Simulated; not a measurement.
Geometry relaxation of In8H3CN8Cl (part 1 of 6)

The run: geometry relaxation of In8H3CN8Cl (slab, 21 atoms in the cell). Method and program: DFT PBE+D3(BJ), scalar-relativistic, plane waves, PAW, no spin polarisation.

The structure derives from a Materials Project entry. The input holds or restrains some coordinates. Forces given for the steps count only the free coordinates. It belongs to a series of runs on one base structure; here: 1 CH3Cl a cell, inverted, over a top N site.

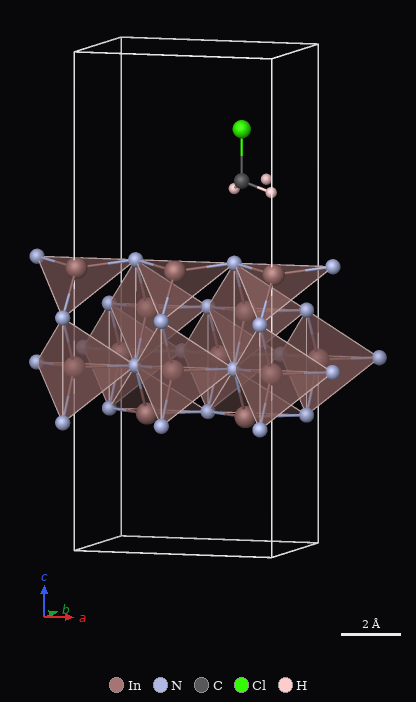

Fig. 1: The input geometry (polyhedral view of the cell of the calculation, with the vacuum cut short, seen slightly off an axis; polyhedra are completed across the faces of the cell). An atom can appear more than once, as a periodic image.

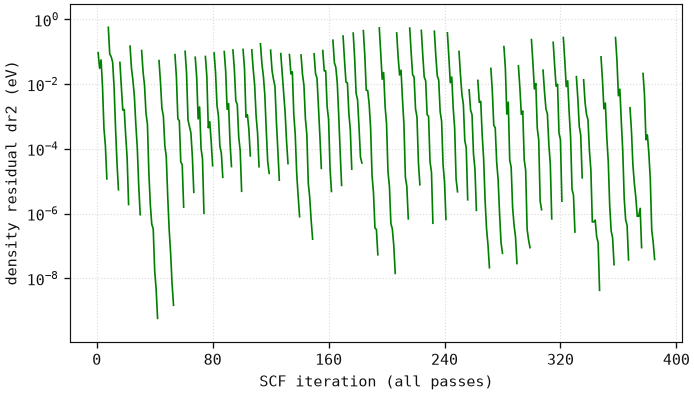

Fig. 2: Convergence of the self-consistent field: density residual dr2 against the SCF iteration. The dotted lines part the SCF passes of the relaxation: geometry steps, rejected trials and re-solves on a re-selected basis. The 50 passes take 3 to 12 iterations each, 385 in all.

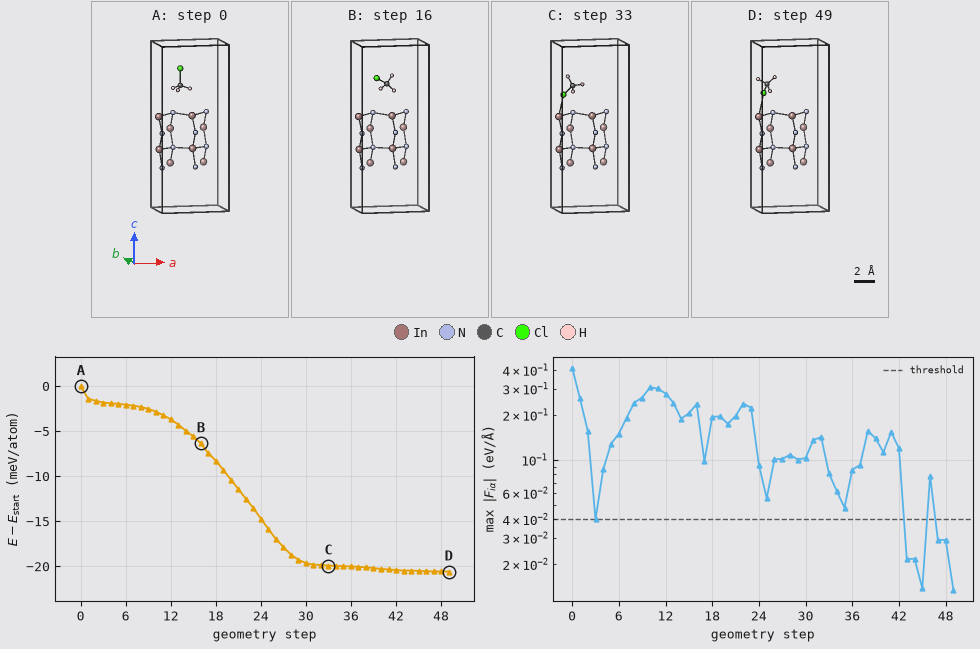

Fig. 3: Frames of the restrained relaxation (ball-and-stick view of the cell of the calculation, with the vacuum cut short (origin shifted), seen slightly off an axis) above the curves, on which the letters mark them (the first geometry is step 0 here and step 1 in the log).

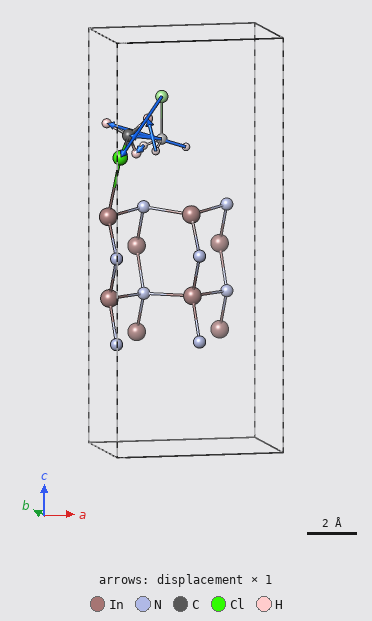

Fig. 4: Start (faint) and end (solid) with the displacements as blue arrows, at true length (ball-and-stick view of the cell of the calculation, with the vacuum cut short (origin shifted), seen slightly off an axis). The largest moves, 3.45 Å, are those of Cl18 and H19. Largest moves by element: H 3.45 Å, Cl 3.45 Å, C 1.41 Å, In 0.04 Å, N 0.01 Å. The cell doesn't change. Among the contacts that change: In14–Cl18 5.468 → 2.891 Å, C17–Cl18 1.778 → 1.807 Å, C17–H19 1.109 → 1.093 Å, In14–N16 2.079 → 2.095 Å. Among the angles that change: Cl18–C17–H20 109.5° → 107.2°, H19–C17–H20 109.5° → 111.6°. The energy falls by 20.6 meV per atom in 49 geometry steps. The largest force component goes from 0.42 to 0.013 eV/Å. (Atoms are counted from 1 in the order of the input.)

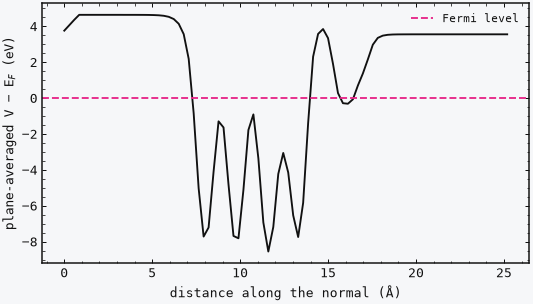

Fig. 5: Plane average of the electrostatic potential energy of an electron across the cell, from the Fermi level. The vacuum level lies 3.56 eV above the Fermi level on the upper side and 4.64 eV on the lower.

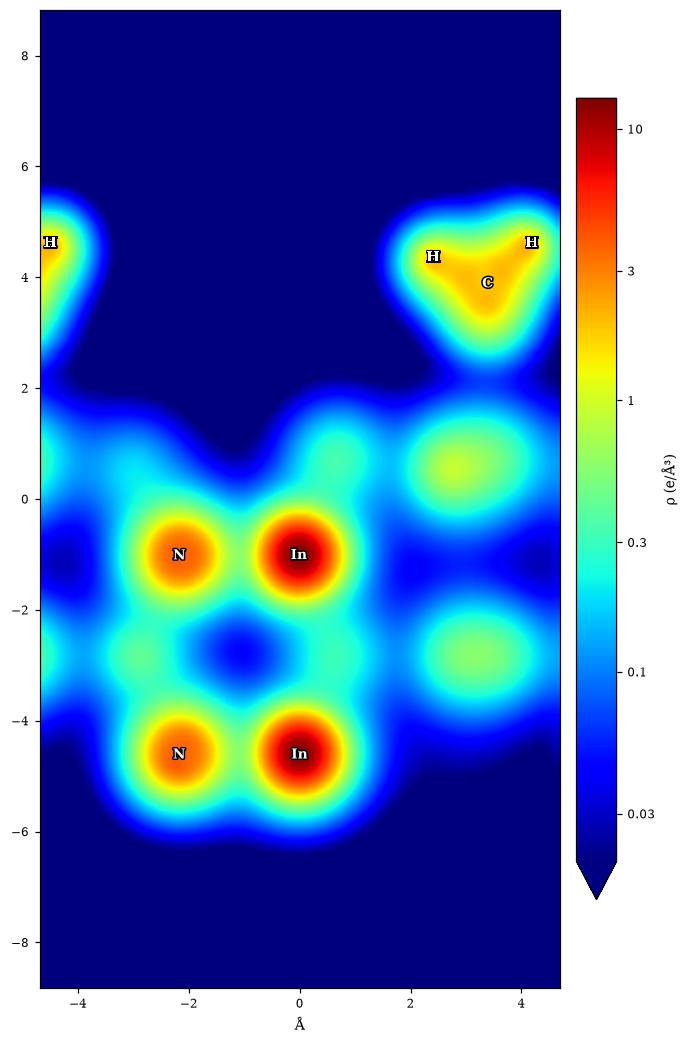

Fig. 6: Valence electron density on the (110) plane of the calculation cell, a cut from vacuum to vacuum. Atoms in the plane: In, N, C and H. C–H (1.09 Å): ρ at the midpoint is about 2 e/Å³. In–N (2.17 Å): ρ is about 0.57 e/Å³ halfway. The density dies away to nearly zero in the vacuum. The fields are those of the smooth PAW valence density.

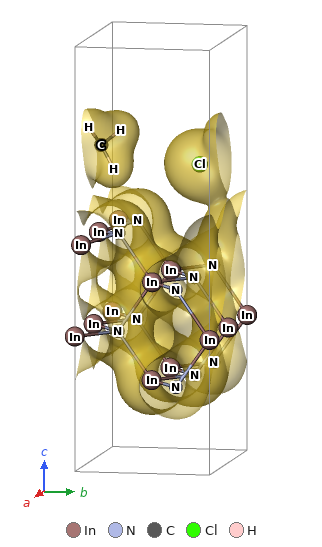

Fig. 7: Isosurface of the valence electron density at 0.15 e/Å³ (yellow), seen slightly off an axis. Sticks mark near contacts. At this value the density is joined into sheets; it holds about 90 % of the electrons treated as valence (semicore included). On the grid the lowest density along these lines, outside the cores, is 1.9 e/Å³ (C–H, 1.09 Å), 1.2 e/Å³ (C–Cl, 1.81 Å), 0.68 e/Å³ (In–N, 2.08 Å) and 0.18 e/Å³ (In–Cl, 2.89 Å).

The input and output of the run follow.

### The input
```yaml
crystal:
  lattice:
    - [7.0902748143, 0.0, 0.0]
    - [0.0, 5.0135814017, 0.0]
    - [0.0, 0.0, 25.4655061107]
  atoms:
    - { symbol: In, position: [0.25, 0.5, 0.3141504419] }
    - { symbol: In, position: [0.75, 0.5, 0.3141504419] }
    - { symbol: "N", position: [0.5, 0.75, 0.3141504419] }
    - { symbol: "N", position: [0.0, 0.75, 0.3141504419] }
    - { symbol: In, position: [0.5, 0.0, 0.3837570972] }
    - { symbol: In, position: [0.0, 0.0, 0.3837570972] }
    - { symbol: "N", position: [0.75, 0.25, 0.3837570972] }
    - { symbol: "N", position: [0.25, 0.25, 0.3837570972] }
    - { symbol: In, position: [0.75, 0.5046396957, 0.4555183912] }
    - { symbol: In, position: [0.25, 0.5046396957, 0.4555183912] }
    - { symbol: "N", position: [0.0, 0.749310421, 0.4553655556] }
    - { symbol: "N", position: [0.5, 0.749310421, 0.4553655556] }
    - { symbol: In, position: [0.0, 0.0453539895, 0.5168007137] }
    - { symbol: In, position: [0.5, 0.0453539895, 0.5168007137] }
    - { symbol: "N", position: [0.25, 0.2571655057, 0.5259537602] }
    - { symbol: "N", position: [0.75, 0.2571655057, 0.5259537602] }
    - { symbol: C, position: [0.8294195674, 0.0813639743, 0.6410035058] }
    - { symbol: Cl, position: [0.8294195674, 0.0813639743, 0.7108234416] }
    - { symbol: H, position: [0.9767902327, 0.0907131219, 0.6264819017] }
    - { symbol: H, position: [0.7614587856, -0.10382915, 0.6264819017] }
    - { symbol: H, position: [0.75, 0.2571655057, 0.6264819017] }
basis:
  ecutwfc: 420
kpoints:
  mp_grid: { grid: [3, 4, 1] }
hamiltonian:
  xc: pbe
  dispersion: d3bj
scf:
  occupations: { method: gaussian, width: 0.1 }
output:
  forces: true
  eigenvalues: true
  write_density: true
  write_potential: true
  elf: true
  volumetric_format: npy
relax:
  adjacent_minimum: "off"
  f_tol: 0.04
  max_steps: 100
  constraints: [{ sites: [0, 1, 2, 3, 4, 5, 6, 7] }]
efield:
  axis: 3
  dipole_correction: true
  ramp_width: 0.04
```

Launched with:
```bash
dft run input.yaml --threads 4 --pin off --max-ram 10240MiB --backend cpu --events-out ev --progress --plain --runs-dir out
```

### The program's output
```
Engine: dft, x86_64-unknown-linux-gnu
Pseudopotentials: kind: paw
Pseudopotential: In, paw, valence charge 13, recommended cutoff 420 eV (normal), In.paw
Pseudopotential: N, paw, valence charge 5, recommended cutoff 420 eV (normal), N.paw
Pseudopotential: C, paw, valence charge 4, recommended cutoff 420 eV (normal), C.paw
Pseudopotential: Cl, paw, valence charge 7, recommended cutoff 420 eV (normal), Cl.paw
Pseudopotential: H, paw, valence charge 1, recommended cutoff 420 eV (normal), H.paw
Functional definition: PBE
  parameter kappa = 0.804
  parameter beta = 0.06672455060314922
  exchange = pbe_x(kappa = kappa, mu = beta*pi^2/3)
  correlation = pbe_c(beta = beta)
Crystal: 21 atoms, lattice volume = 905.239 Å³
Basis set: ecut = 420 eV, 17735 PW (Γ), exchange–correlation on 96×72×360 points (8 copies of the dense FFT grid, shifted against one another)
Bands: 100, of which v1, the nominal top of the filled ones, is band 79 counted from 1 (78 counted from 0)
Symmetry: 1 space group operations
Space group: P1 (ITA 1), of the structure as read, at distance tolerance 9.7e-5 Å
k-points: 7 of 12 (time reversal used)
Non-local potential: In, projectors of the file, l = 0: 2, l = 1: 2, l = 2: 2, l = 3: 2
Non-local potential: N, projectors of the file, l = 0: 2, l = 1: 2, l = 2: 1
Non-local potential: C, projectors of the file, l = 0: 2, l = 1: 2, l = 2: 1
Non-local potential: Cl, projectors of the file, l = 0: 2, l = 1: 2, l = 2: 2
Non-local potential: H, projectors of the file, l = 0: 2, l = 1: 1
PAW form: soft (Blöchl's): semilocal exchange-correlation on the pseudo side does not see the compensation charge
PAW one-centre angular grid: In, 590 points (default); XC on 64 Gauss nodes
PAW one-centre angular grid: N, 110 points (default); XC on 64 Gauss nodes
PAW one-centre angular grid: C, 110 points (default); XC on 64 Gauss nodes
PAW one-centre angular grid: Cl, 110 points (default); XC on 64 Gauss nodes
PAW one-centre angular grid: H, 110 points (default); XC on 64 Gauss nodes
Initial density: superposition of atomic densities (neutral atoms: chi_scale 0, normalization atom), corrected by the library's trained network
Initial wavefunctions: pseudopotential atomic-orbital guess
Functional: x = pbe(κ = 0.804, μ = 0.2195149727645171), c = pbe(β = 0.06672455060314922)
SCF iter   1: F=—  HF=-49228.786671 eV  |F-HF|=—  |Δ(HF+E_count)|=         —  Δρ=2.58e-3  dr2=9.30e-2  ethr=1.77e-3  p=-0.163 e·Å  D=-3.26e-2 V/Å  ΔV_dip=0.83 eV  dr2_dipole=4.62e-3  V_vac-E_F(+/−)=5.58/4.75 eV  ⟨swp⟩=6.4  Hψ=3064  notcnv=0  defer=29
efield: sawtooth ramp at fractional position 0.9925 (placed from the atoms, in the widest stretch of the axis that holds none; the zero of the levels goes with the place), width 0.0400; the density the first Hamiltonian is built on has a dipole p = -0.163 e·Å; the dipole correction subtracts the counter field D = -3.26e-2 V/Å, which shifts the + side's vacuum level by +0.83 eV against the − side's; the planar-averaged density in the ramp window peaks in size at 1.4e-5 e/Å³
preconditioner: auto → Resta (q_TF=auto, 2.040 Å⁻¹)  ε∞=2.2  [insulator: Δε(μ)=0.426 eV  Ē_g=13.901 eV  σ=0.100 eV  W_gap=1.00  n_scr=134 (ndim 8)  ℏωp=15.5 eV  f_vac=0.604  D(μ)=0.02/eV (n_scr^D=0)  ε∞_Penn≈2.2  vacuum switching on, ρ_ref=1.4e-2 e/Å³]
SCF iter   2: F=—  HF=-49228.771626 eV  |F-HF|=—  |Δ(HF+E_count)|=   1.50e-2  Δρ=1.72e-3  dr2=3.06e-2  ethr=5.88e-5  p=-0.257 e·Å  D=-5.14e-2 V/Å  ΔV_dip=1.31 eV  dr2_dipole=4.38e-3  V_vac-E_F(+/−)=6.02/4.71 eV  ⟨swp⟩=2.0  Hψ=1018  notcnv=0  defer=80
SCF iter   3: F=—  HF=-49228.773570 eV  |F-HF|=—  |Δ(HF+E_count)|=   1.94e-3  Δρ=1.32e-3  dr2=5.59e-2  ethr=1.94e-5  p=-0.310 e·Å  D=-6.21e-2 V/Å  ΔV_dip=1.58 eV  dr2_dipole=9.15e-3  V_vac-E_F(+/−)=6.19/4.61 eV  ⟨swp⟩=2.0  Hψ=935  notcnv=0  defer=80
SCF iter   4: F=—  HF=-49228.769390 eV  |F-HF|=—  |Δ(HF+E_count)|=   4.18e-3  Δρ=5.67e-4  dr2=8.50e-3  ethr=1.94e-5  p=-0.287 e·Å  D=-5.74e-2 V/Å  ΔV_dip=1.46 eV  dr2_dipole=2.65e-3  V_vac-E_F(+/−)=6.13/4.67 eV  ⟨swp⟩=2.0  Hψ=844  notcnv=0  defer=86
SCF iter   5: F=—  HF=-49228.768726 eV  |F-HF|=—  |Δ(HF+E_count)|=   6.64e-4  Δρ=1.80e-4  dr2=4.23e-4  ethr=5.38e-6  p=-0.308 e·Å  D=-6.15e-2 V/Å  ΔV_dip=1.57 eV  dr2_dipole=6.89e-5  V_vac-E_F(+/−)=6.21/4.64 eV  ⟨swp⟩=1.6  Hψ=748  notcnv=0  defer=86
SCF iter   6: F=—  HF=-49228.768816 eV  |F-HF|=—  |Δ(HF+E_count)|=   9.01e-5  Δρ=1.02e-4  dr2=1.24e-4  ethr=2.68e-7  p=-0.313 e·Å  D=-6.26e-2 V/Å  ΔV_dip=1.59 eV  dr2_dipole=5.20e-8  V_vac-E_F(+/−)=6.23/4.64 eV  ⟨swp⟩=2.0  Hψ=808  notcnv=0  defer=86
SCF iter   7: F=-49228.768815 eV  HF=-49228.768814 eV  |F-HF|=9.31e-7  |Δ(HF+E_count)|=   2.34e-6  Δρ=3.86e-5  dr2=1.18e-5  ethr=2.53e-8  p=-0.313 e·Å  D=-6.26e-2 V/Å  ΔV_dip=1.59 eV  dr2_dipole=4.08e-7  V_vac-E_F(+/−)=6.23/4.64 eV  ⟨swp⟩=24.9  Hψ=7903  notcnv=0
SCF 1 converged in 7 iterations: F = -49228.768815 eV  dr2 = 1.18e-5
  greatest PAW one-centre occupation: 0.984 electrons in one spin orbital (limit 2), on the In atom at site 5 (counted from 0), in its partial waves of l = 2
relax step   1: F+E_penalty+E_count = -49228.76881470 eV  Δ(F+E_penalty+E_count) = +0.000e0 eV  max|allowed force component| = 4.159e-1 eV/Å  Δτ_max = 0.0000 Å  (7 SCF iters, dr2 threshold 4.00e-5 eV, accepted)
Initial density: handed on by an earlier stage of this run
Initial wavefunctions: those handed on with the density
iter 1 solved again at ethr=3.47e-4 eV; its pass at ethr=3.10e-3 eV (dr2=5.48e-1 eV) is discarded
```

Timing: the PBE+D3(BJ) relaxation behind this (21 atoms in its input) needed 33 min on 4 threads of Intel Xeon at 2.5 GHz (Skylake/Cascade Lake), with a peak memory of 2.2 GiB. The host was shared, and the program was a development build.
